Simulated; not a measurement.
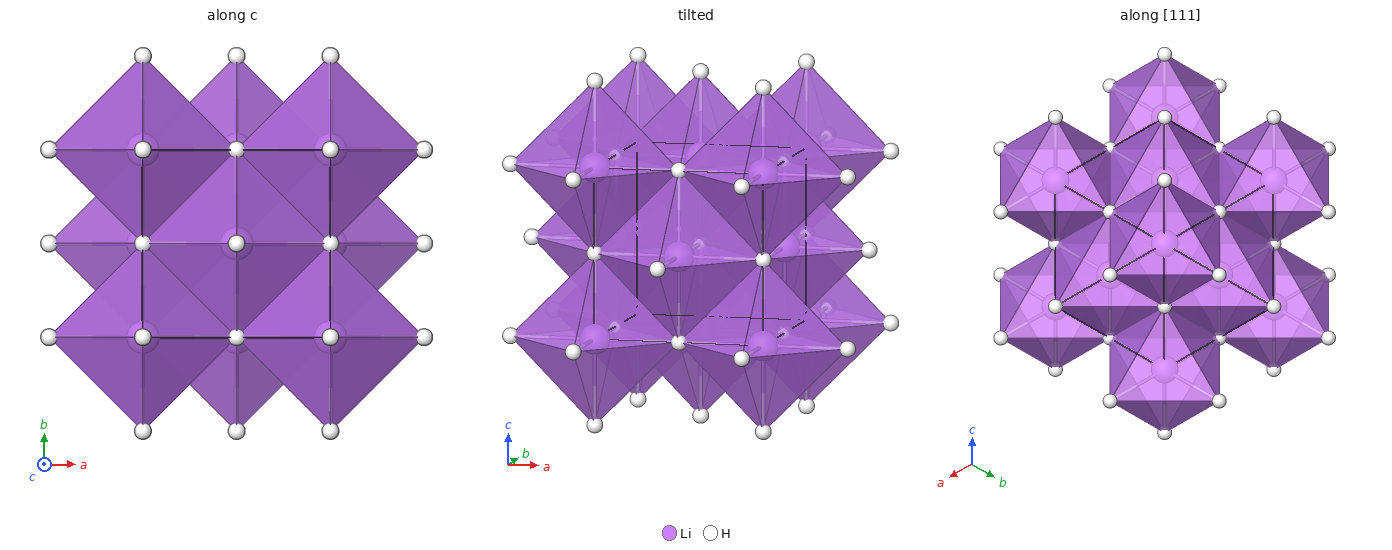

Drawn in the polyhedral manner and seen along the c axis, slightly off an axis and along [111]. The edges of the conventional unit cell are marked. Some atoms of the next cells are drawn as well. Cell: a = 3.980 Å, b = 3.980 Å, c = 3.980 Å, α = 90.00°, β = 90.00°, γ = 90.00°.

Describe the crystal.

- It has the composition LiH.
- Its lattice is face-centred cubic, its space group Fm-3m (No. 225).
- The arrangement is known as rock salt (NaCl type).
- It has 8 atoms to the cell (4 Li, 4 H).
- The polyhedra are LiH6 octahedra; they share corners and edges.
- The coordination shell of Li holds six H in an octahedral arrangement at about 2.0 Å. The neighbours of H are six Li in an octahedral arrangement at about 2.0 Å.
- The bonds build a three-dimensional framework.

Its origin is a structure as deposited in the Crystallography Open Database. The structure drawn was relaxed with DFT PBEsol, scalar-relativistic, plane waves, PAW.

Cost: the PBEsol cell relaxation behind this (2 atoms in its input) needed 2 s of wall time on one thread of Arm Neoverse V2, with a peak memory of 0.26 GiB. The host was shared, so the time is rough. The program was a development build.
